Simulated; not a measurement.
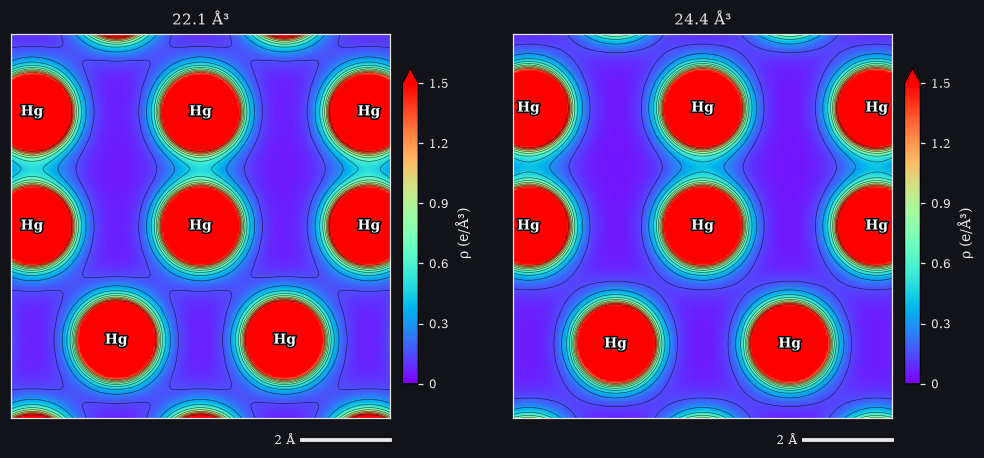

Hg. The valence electron density of cells scaled evenly to different volumes (given per atom above each panel), on the (110) plane of each (indices in the axes of the cell below), at one length scale and on one colour scale.

Method: DFT, PBEsol, PAW with the program's default frozen-core files, scalar-relativistic.

The density is the valence pseudo-density of a PAW calculation; it isn't the true density close to the nuclei.

The largest cell:

```xyz
3
Lattice="4.6290 0.0000 0.0000 -2.3145 4.0089 0.0000 0.0000 0.0000 3.9459" Properties=species:S:1:pos:R:3 pbc="T T T"
Hg    0.0000    2.6726    1.9730
Hg    0.0000    0.0000    0.0000
Hg    2.3145    1.3363    1.9730
```

| volume (Å³/atom) | Hg–Hg contact in the plane (Å) | ρ at its midpoint (e/Å³) | pressure (GPa) | 
| --- | --- | --- | --- |
| 22.11 | 2.586 | 0.497 | 11.5 | 
| 23.49 | 2.639 | ? | ? | 
| 24.41 | 2.673 | 0.410 | 4.1 | 

> What values belong in the row with question marks?

Over the known rows ln ρ falls by 2.21 per Å of Hg–Hg distance (the line through the two), which gives 0.442 e/Å³ at 2.639 Å; the calculation gives 0.449 e/Å³. For the pressure, a straight line in volume between the neighbouring rows gives 7.1 GPa; the calculation gives 6.3, lower because pressure rises ever faster on compression.

Time and hardware: 3 timed runs behind this (inputs of 3 atoms) needed 10 to 11 s of wall time each, on one thread of Arm Neoverse V1. Launch command: `dft run input.yaml --threads 1 --pin off --max-ram 4096MiB --backend cpu --events-out ev --progress --plain --runs-dir out`. The hosts were shared, and the program was a development build.
